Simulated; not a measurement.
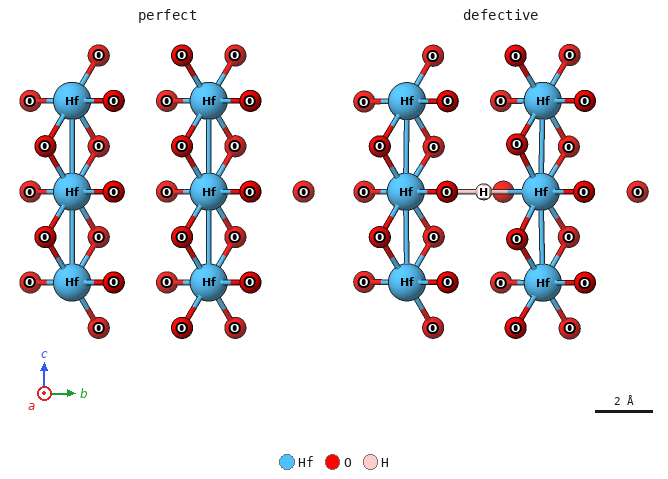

Left: perfect HfO2. Right: the same region with one point defect, after relaxing the atoms in a supercell of 48 sites. The picture is a ball-and-stick view of the atoms within 6.0 Å of one point, in a slice 4.2 Å thick across the line of sight, seen along the a axis.

These are results of an electronic-structure code, DFT PBEsol, scalar-relativistic, plane waves, PAW, not measurements. Set-up: plane-wave cutoff 420 eV; k-point mesh 2 × 2 × 2; occupations gaussian; smearing width 0.01 eV; mesh shifted by (0.5, 0.5, 0.5); collinear spin. The cell is small and the k-mesh coarse, so the numbers are rough. The axes drawn are those of the host's conventional cell.

What kind of defect was made?

Answer. An extra hydrogen atom is put between the host's atoms (an interstitial).

The charge state of the cell is 0.

How does the lattice respond?

Answer. The H atom starts at a place that has, in the undisturbed host, about 3 O at 1.79 to 1.89 Å, 1 Hf at 1.96 Å around it and ends with 2 O at 1.76 to 2.04 Å, 1 Hf at 2.04 Å. Of the host's atoms, an oxygen atom moves furthest from its site, by 0.15 Å. The H atom itself moves about 0.27 Å from where it was put, the exact value depending on how a shift of the host is counted. The cell's net moment is 1.00 μB. Relaxing the atoms from the host's sites lowers the energy by 0.24 eV. At a tolerance of 0.02 Å the relaxed supercell has space group Cm.

Wall time of the runs, where recorded: PBEsol single point (48 atoms), 11 s on 4 threads of AMD EPYC 9B14 (Zen 4); PBEsol relaxation (49 atoms), 9.5 min on 4 threads of AMD EPYC 7B13 (Zen 3). Launch command: `dft run input.yaml --threads 4 --pin off --max-ram 10240MiB --backend cpu --events-out ev --progress --plain --runs-dir out`. Each time covers all that its run computed. The machines were shared, and the program was a development build.
